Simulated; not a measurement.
System: FePt₃, space group Pm-3m (No. 221), 4 atoms in the cell.

```cif
data_structure
_symmetry_space_group_name_H-M 'Pm-3m'
_symmetry_Int_Tables_number 221
_cell_length_a 3.8640
_cell_length_b 3.8640
_cell_length_c 3.8640
_cell_angle_alpha 90.000
_cell_angle_beta 90.000
_cell_angle_gamma 90.000
_cell_volume 57.69
loop_
_atom_site_label
_atom_site_type_symbol
_atom_site_symmetry_multiplicity
_atom_site_Wyckoff_symbol
_atom_site_fract_x
_atom_site_fract_y
_atom_site_fract_z
_atom_site_occupancy
Pt1 Pt 3 c 0.50000 0.50000 0.00000 1
Fe1 Fe 1 a 0.00000 0.00000 0.00000 1
```

Computed with an electronic-structure code: PBEsol, built-in PAW, collinear spin, ferromagnetic start, no spin-orbit coupling, 7×7×7 k mesh, 420 eV cutoff, Fermi-Dirac smearing of 0.05 eV.

Predict the main features of the band structure. The path is Γ–X–M–Γ–R–X|M–R.

A metal: bands cross the Fermi level along this path. Bands cross the Fermi level on every line of the path. At Γ the nearest levels lie 0.06 eV below and 0.21 eV above the Fermi level.

The run ends ferromagnetic, with 4.28 μB a cell. Spin-orbit coupling is left out, which matters for Pt. The magnetic state is the one that this start led to; another may lie lower. The PAW data sets were made with another functional.

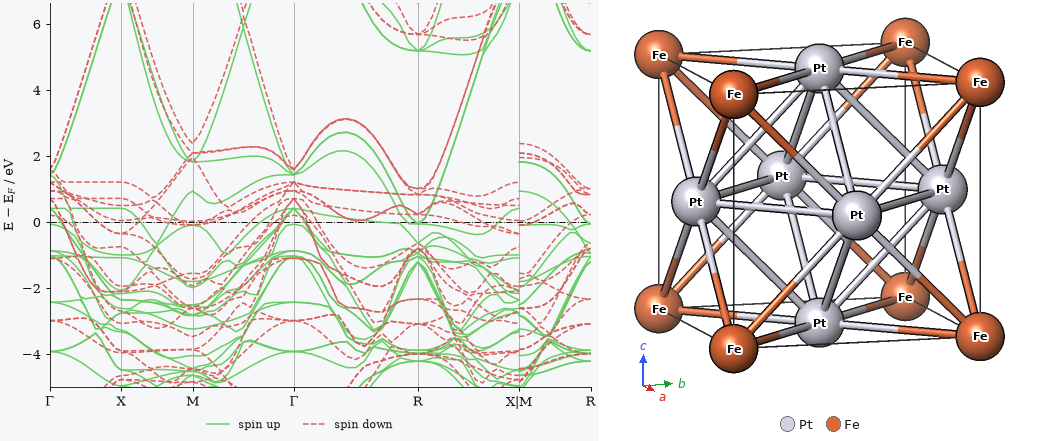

Band structure, beside the structure. Energies are counted from the Fermi level.

Timing: the PBEsol band structure behind this (4 atoms in its input) took 11 s of wall time on 2 threads of Intel Xeon Platinum 8259CL (Skylake/Cascade Lake), with a peak memory of 0.49 GiB. The command was `dft run input.yaml --threads 2 --pin off --max-ram 5632MiB --backend cpu --events-out ev --progress --plain --runs-dir out`. The host was shared with other jobs. The program was a development build.
